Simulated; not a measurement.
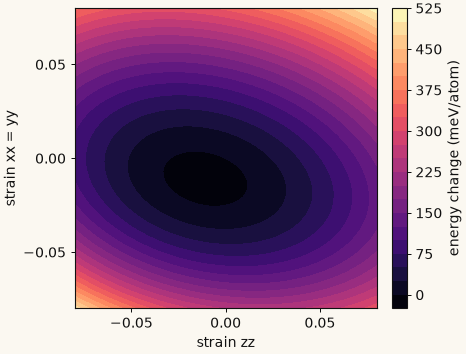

Plotted: map of the energy change over strain zz and strain xx = yy.

Method: biaxial strain in the xy plane and strain along z of a crystal, fractional coordinates fixed, by plane-wave density functional theory with PAW datasets, free energies less that of the undisturbed cell, pressure positive in compression. Level: r2SCAN, no spin polarisation.

> For which of these solids was it computed?
A. Ta, Fm-3m (No. 225), 18.8 Å³/atom
B. HfO₂, Fm-3m (No. 225), 11.2 Å³/atom
C. ZnS, F-43m (No. 216), 19.8 Å³/atom

B, HfO₂: energy change from 0 meV/atom to 516 meV/atom. The others give: Ta, energy change from −77 meV/atom to 764 meV/atom; ZnS, energy change from 0 meV/atom to 331 meV/atom.

For HfO₂, limits of the calculation: reference crystal is not relaxed.

For Ta, limits of the calculation: reference crystal is not relaxed.

For ZnS, limits of the calculation: reference crystal is not relaxed.

Cost: 75 of the runs behind this (r2SCAN single point) took 4 to 47 s of wall time each (median 14 s), on one thread of Arm Neoverse V1 or Intel Xeon at 2.5 GHz (Skylake/Cascade Lake). The hosts were shared with other jobs. The program was a development build.
